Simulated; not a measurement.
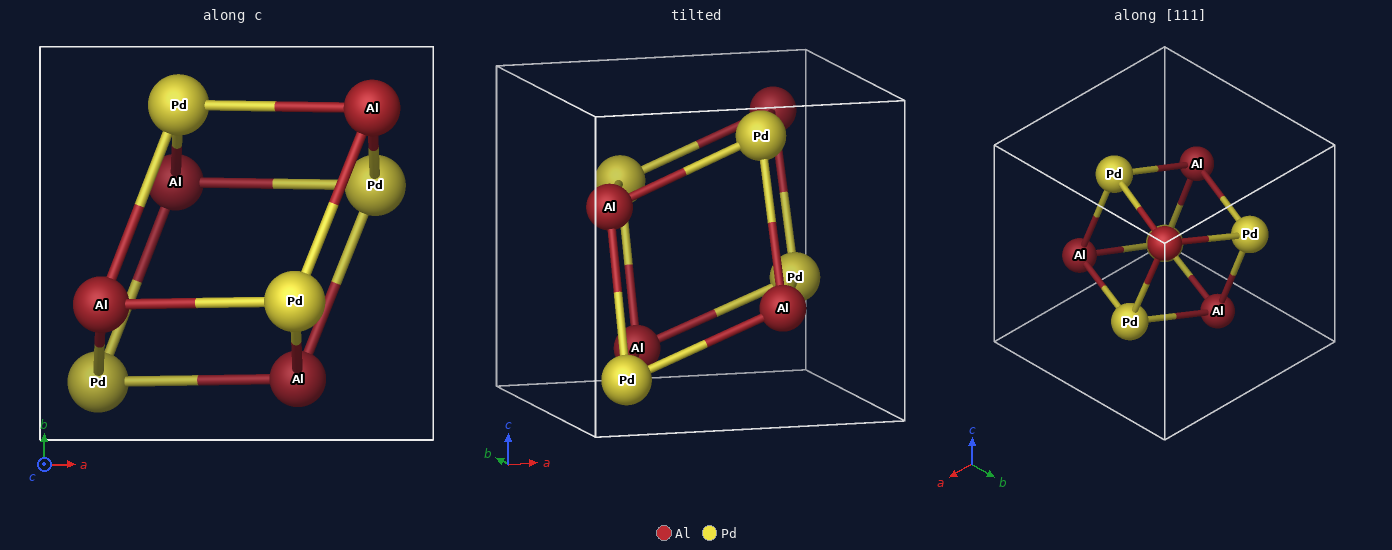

This ball-and-stick model is shown along the c axis, slightly off an axis and along [111]. The outline marks the conventional unit cell.

- Formula: AlPd.
- The symmetry is that of P2_13 (No. 198), on a primitive cubic lattice.
- Content of the cell: 4 Al, 4 Pd (Z = 4).
- Al is linked to seven Pd. Each Pd atom is coordinated by seven Al. Not all metal-metal contacts are counted.
- The bonds build a three-dimensional framework.

The structure was taken from a structure listed in the Materials Project. Earlier steps of the study may have refined or changed the cell and positions. It went into a calculation with the program.

The PBE single point behind this (8 atoms in its input) needed 1.8 min of wall time on one thread of Intel Xeon 6975P-C (Granite Rapids), with a peak memory of 0.72 GiB. The host was shared, and the program was a development build.
